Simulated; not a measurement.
```yaml
crystal:
  lattice:
    - [5.23493, 0.00000, 0.00000]
    - [0.00000, 6.34709, 0.00000]
    - [0.00000, 0.00000, 3.99240]
  atoms:
    - { symbol: Te, position: [0.22193, 0.36574, 0.00000] }
    - { symbol: Te, position: [0.77807, 0.63426, 0.00000] }
    - { symbol: Te, position: [0.72193, 0.13426, 0.50000] }
    - { symbol: Te, position: [0.27807, 0.86574, 0.50000] }
    - { symbol: Ru, position: [0.00000, 0.00000, 0.00000] }
    - { symbol: Ru, position: [0.50000, 0.50000, 0.50000] }
```

Space group Pnnm; computed without spin polarisation.

These are results of DFT LDA, scalar-relativistic, plane waves, PAW, not measurements.

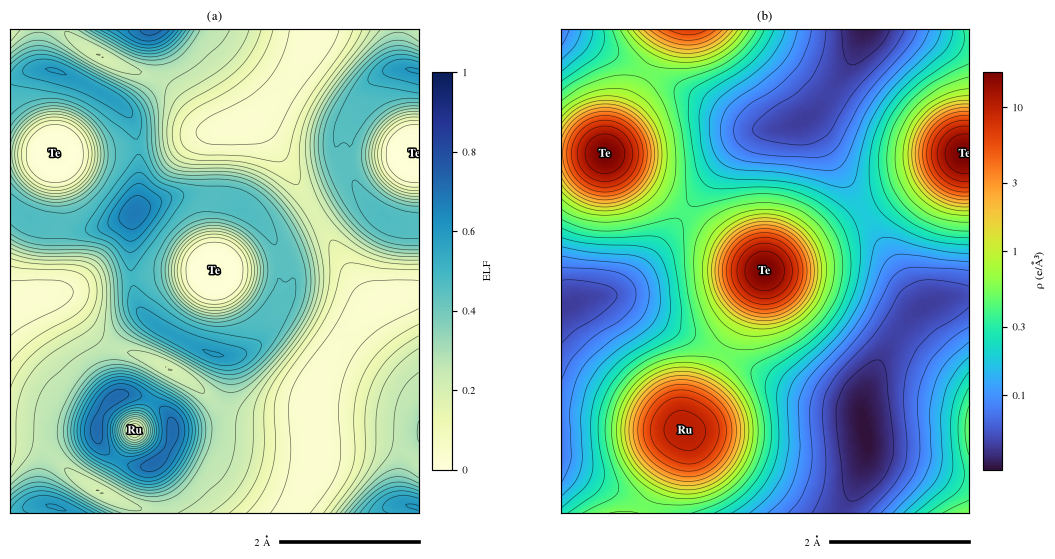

Te2Ru. (a) electron localisation function; (b) valence electron density on the (001) plane of the conventional cell.

**What does the map show?**

Atoms in the plane: Te and Ru.
Te–Ru (2.60 Å): the density is about 0.5 e/Å³ at the midpoint; the ELF is about 0.45 at the midpoint.
Te–Te (2.88 Å): ρ at the midpoint is about 0.4 e/Å³; the ELF peaks at about 0.70 between the atoms.
Between the atoms the lowest density in this plane is 0.03 e/Å³.
The features right at Ru lie inside the PAW spheres, where the map follows smoothed inner orbitals and isn't to be read closely.

Time and hardware: a run of the LDA single point behind this (6 atoms in its input) took 3.9 min on one thread of Arm Neoverse V2, with a peak memory of 1.4 GiB. Command: `dft run input.yaml --threads 1 --pin off --max-ram 2560MiB --backend cpu --events-out ev --progress --plain --runs-dir out`. The host was shared with other jobs. The program was a development build.
